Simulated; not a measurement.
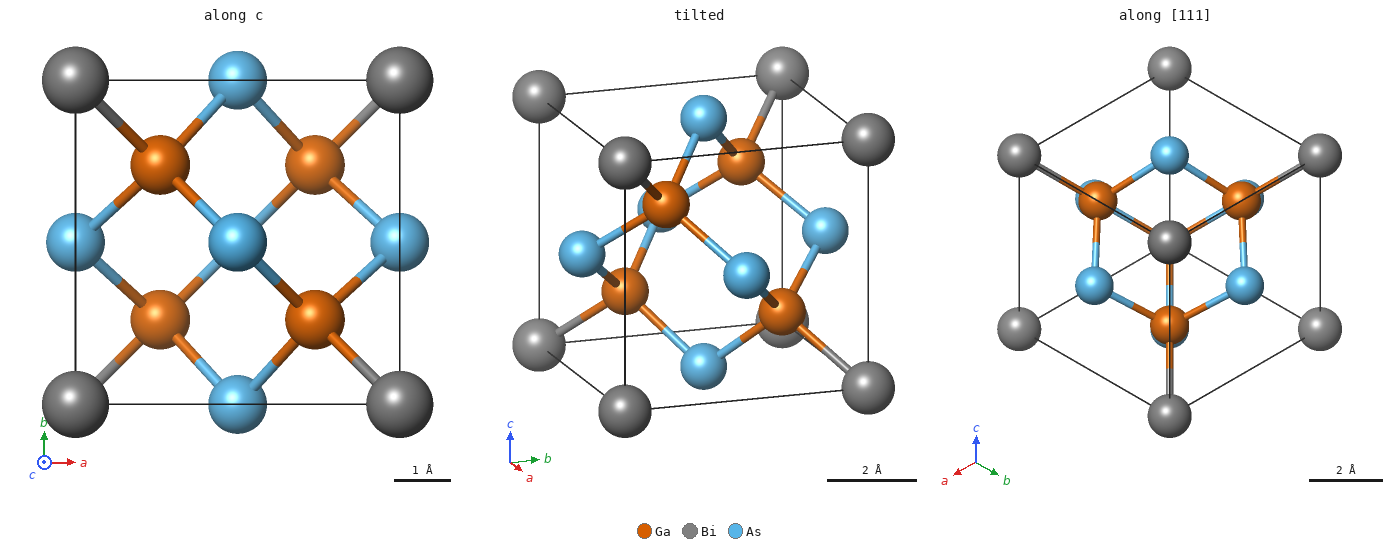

The image is a ball-and-stick drawing of a crystal, viewed along the c axis, slightly off an axis and along [111]. The parallelepiped is the conventional unit cell. Cell: a = 5.841 Å, b = 5.841 Å, c = 5.841 Å, α = 90.00°, β = 90.00°, γ = 90.00°.

What can be read from this drawing?

Chemical formula Ga4BiAs3. The atoms follow space group P-43m (No. 215); the Bravais lattice is primitive cubic. In the cell are 4 Ga, 1 Bi, 3 As, which makes 1 formula unit. Ga is coordinated by three As and one Bi in a distorted tetrahedral arrangement (about 2.5 Å to As, 2.6 Å to Bi). Each Bi is bonded to four Ga in a tetrahedral arrangement at about 2.6 Å. Each As atom has four Ga in a tetrahedral arrangement at about 2.5 Å around it. The bonds build a three-dimensional framework.

Starting structure: a structure listed in the Materials Project. It is drawn as it came out of a relaxation with the program, DFT r2SCAN, scalar-relativistic, plane waves, PAW.

Cost: the r2SCAN cell relaxation behind this (8 atoms in its input) took 2.4 min on 2 threads of Arm Neoverse V2. The command was `dft run input.yaml --threads 2 --pin off --max-ram 5120MiB --backend cpu --events-out ev --progress --plain --runs-dir out`. The host was shared, and the program was a development build.
